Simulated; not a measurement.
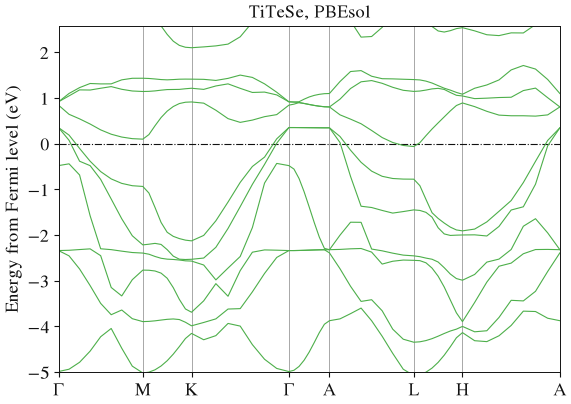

Band structure. Energies are counted from the Fermi level. The path runs straight from each named point to the next.

> Which Bravais lattice do the labels of the path belong to?

A hexagonal (primitive) lattice: the path Γ–M–K–Γ–A–L–H–A runs through the special points of its Brillouin zone.

Input of the run:

```yaml
crystal:
  lattice:
    - [3.6851279116, 0.0, 0.0]
    - [-1.8425639558, 3.1914143876, 0.0]
    - [0.0, 0.0, 6.6347506049]
  atoms:
    - { symbol: Te, position: [0.6666666667, 0.3333333333, 0.25166794] }
    - { symbol: Se, position: [0.3333333333, 0.6666666667, 0.76961768] }
    - { symbol: Ti, position: [0.0, 0.0, 0.97871539] }
kpoints:
  mp_grid: { grid: [8, 8, 4] }
  band_path:
    path:
      - [0.0, 0.0, 0.0]
      - [0.5, 0.0, 0.0]
      - [0.3333333333, 0.3333333333, 0.0]
      - [0.0, 0.0, 0.0]
      - [0.0, 0.0, 0.5]
      - [0.5, 0.0, 0.5]
      - [0.3333333333, 0.3333333333, 0.5]
      - [0.0, 0.0, 0.5]
    npoints: 8
scf:
  occupations: { method: fermi_dirac, width: 0.05 }
hamiltonian:
  xc: pbesol
  pseudopotentials:
    kind: all_electron
    lapw: { basis_error: 0.002 }
    dirac_shells: { Se: ["3p"], Te: ["3p", "3d"], Ti: ["2p"] }
output:
  forces: true
  stress: true
  eigenvalues: true
```

System: TiTeSe, space group P3m1, 3 atoms in the cell.

PBEsol, all-electron LAPW, inner shells corrected to Dirac's equation, no spin polarisation, no spin-orbit coupling, 8×8×4 k mesh, Fermi-Dirac smearing of 0.05 eV.

> Metal, semiconductor or insulator?

A metal: bands cross the Fermi level along this path.

> Which levels at A lie nearest to the Fermi level?

At A the nearest levels lie 2.32 eV below and 0.34 eV above the Fermi level.

> By band count a gap could open at this filling. What closes it?

The last band that the electron count would fill rises to 0.35 eV above the Fermi level at Γ, leaving holes there, and the next band dips to 0.07 eV below it at L, holding electrons: an overlap of 0.42 eV.

Spin-orbit coupling is left out, which matters for Te and Se. The k mesh is thin for a metal, so its Fermi level is uncertain. The cell comes from a database of computed structures, and whether it is the stable form of this composition wasn't checked. Bands are joined in order of energy, so crossings between the computed points show as kinks or gaps.

The PBEsol band structure behind this (3 atoms in its input) took 24 s of wall time on 2 threads of Arm Neoverse V1, with a peak memory of 0.39 GiB. Command: `dft run input.yaml --threads 2 --pin off --max-ram 8192MiB --backend cpu --events-out ev --progress --plain --runs-dir out`. The host was shared, and the program was a development build.
